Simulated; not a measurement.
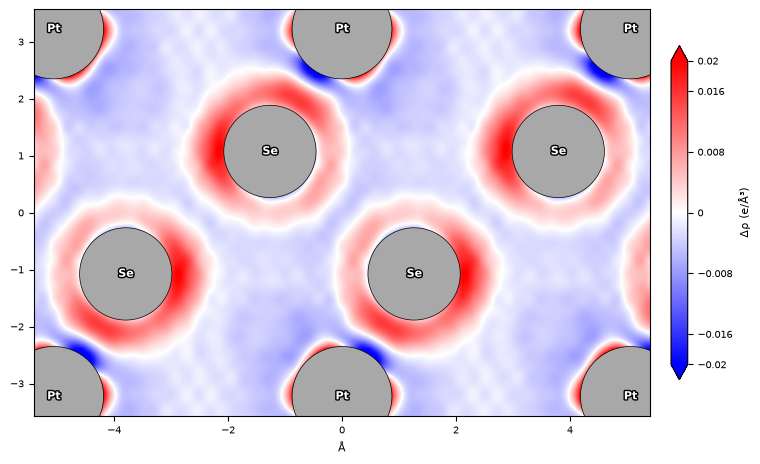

PtSe2. Difference of the valence pseudo-densities of two functionals at the same geometry, on the (110) plane of the calculation cell: one of LDA and r2SCAN less the other.

Both computed with an electronic-structure code (plane waves, PAW), on the same k-point mesh. Grey discs cover the atomic cores.

**Which was subtracted from which, and what does the map show?**

It is r2SCAN less LDA. Against LDA, r2SCAN gives less density around Pt (−0.006 e/Å³ on average at 1.0 Å from the nucleus), more density around Se (+0.009 e/Å³ on average at 1.0 Å from the nucleus), less density in the space between the atoms (−0.003 e/Å³ on average) and a change of +0.008 e/Å³ at the midpoint of Pt–Se.

Cost: of two timed runs behind this (inputs of 3 atoms), the shorter took 4 s of wall time and the longer 5.4 s, on 2 threads of Intel Xeon 6975P-C (Granite Rapids). The hosts were shared, so the times are rough. The program was a development build.
